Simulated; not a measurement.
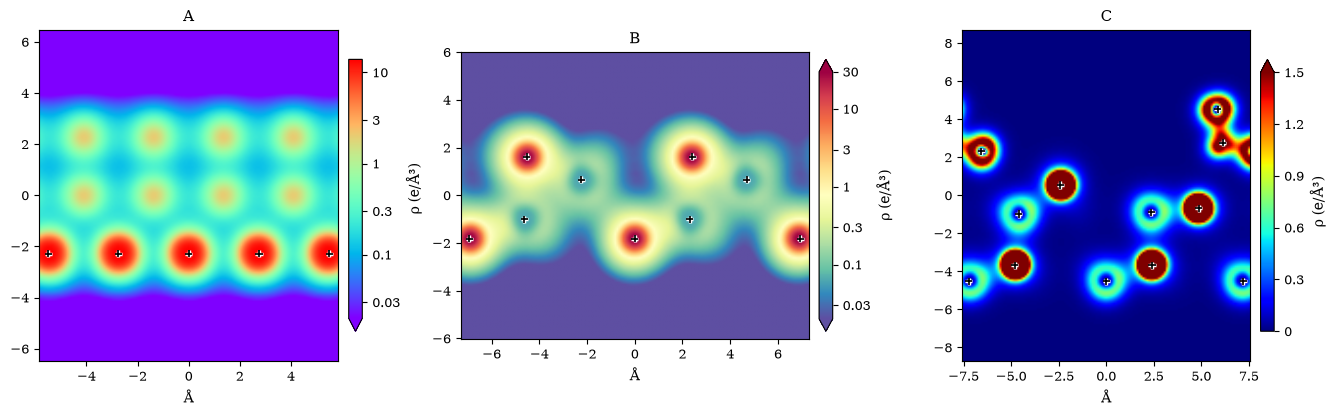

The valence pseudo-density of 3 systems, each on a plane through atoms (crosses mark nuclei in the plane).

All numbers below come from DFT PBE+D3(BJ), scalar-relativistic, plane waves, PAW.

System 1: Pd (slab), the (100) plane of the calculation cell, a cut from vacuum to vacuum. 

```cif
data_structure
_symmetry_space_group_name_H-M 'P 1'
_symmetry_Int_Tables_number 1
_cell_length_a 5.5002
_cell_length_b 5.5002
_cell_length_c 20.4909
_cell_angle_alpha 90.000
_cell_angle_beta 90.000
_cell_angle_gamma 120.000
_cell_volume 536.84
loop_
_atom_site_label
_atom_site_type_symbol
_atom_site_fract_x
_atom_site_fract_y
_atom_site_fract_z
_atom_site_occupancy
Pd1 Pd 0.33333 0.16667 0.39042 1
Pd2 Pd 0.33333 0.66667 0.39042 1
Pd3 Pd 0.83333 0.16667 0.39042 1
Pd4 Pd 0.83333 0.66667 0.39042 1
Pd5 Pd 0.66667 0.33333 0.50189 1
Pd6 Pd 0.66667 0.83333 0.50189 1
Pd7 Pd 0.16667 0.33333 0.50189 1
Pd8 Pd 0.16667 0.83333 0.50189 1
Pd9 Pd 0.00000 0.50000 0.61335 1
Pd10 Pd 0.00000 0.00000 0.61335 1
Pd11 Pd 0.50000 0.50000 0.61335 1
Pd12 Pd 0.50000 0.00000 0.61335 1
```

System 2: AlAs (slab), the (110) plane of the calculation cell, a cut from vacuum to vacuum. Not relaxed (largest force component 0.6 eV/Å).

System 3: In8P8H2CCl2 (slab), the (110) plane of the calculation cell, a cut from vacuum to vacuum. 

```cif
data_structure
_symmetry_space_group_name_H-M 'P 1'
_symmetry_Int_Tables_number 1
_cell_length_a 8.3348
_cell_length_b 8.3348
_cell_length_c 25.1567
_cell_angle_alpha 90.000
_cell_angle_beta 90.000
_cell_angle_gamma 120.000
_cell_volume 1513.47
loop_
_atom_site_label
_atom_site_type_symbol
_atom_site_fract_x
_atom_site_fract_y
_atom_site_fract_z
_atom_site_occupancy
P1 P 0.50000 0.00000 0.31801 1
P2 P 0.50000 0.50000 0.31801 1
P3 P 0.00000 0.00000 0.31801 1
P4 P 0.00000 0.50000 0.31801 1
In1 In 0.16667 0.83333 0.35182 1
In2 In 0.16667 0.33333 0.35182 1
In3 In 0.66667 0.83333 0.35182 1
In4 In 0.66667 0.33333 0.35182 1
P5 P 0.64184 0.82128 0.46029 1
P6 P 0.66492 0.33511 0.46206 1
P7 P 0.18134 0.81862 0.45854 1
P8 P 0.17872 0.35811 0.46030 1
In5 In 0.33338 0.66663 0.51911 1
In6 In 0.31812 0.15753 0.47371 1
In7 In 0.84242 0.68189 0.47371 1
In8 In 0.83780 0.16219 0.47048 1
Cl1 Cl 0.90473 0.09359 0.67707 1
C1 C 0.92403 0.07533 0.60754 1
Cl2 Cl 0.04453 0.95505 0.58996 1
H1 H 0.78479 0.99657 0.59060 1
H2 H 0.00308 0.21482 0.59076 1
```

Q: Which map belongs to which system?

A: Panel A is system 1, Pd: the plane holds Pd. Pd–Pd (2.75 Å): ρ at the midpoint is about 0.29 e/Å³. Panel B is system 2, AlAs: the plane holds As and Al. Al–As (2.45 Å): the density is about 0.48 e/Å³ at the midpoint. Panel C is system 3, In8P8H2CCl2: the plane holds P, In, Cl and C. C–Cl (1.77 Å): ρ is about 1.4 e/Å³ halfway.

Wall time of the runs: PBE+D3(BJ) single point (16 atoms), 9.8 s; PBE+D3(BJ) relaxation (2 runs, 12 to 21 atoms), 23 s to 3.8 min each. They ran on 4 threads of various Arm Neoverse and Intel Xeon processors. Launch command of the longest: `dft run input.yaml --threads 4 --pin off --max-ram 12288MiB --backend cpu --events-out ev --progress --plain --runs-dir out`. Each time covers all that its run computed. The hosts were shared, and the program was a development build.
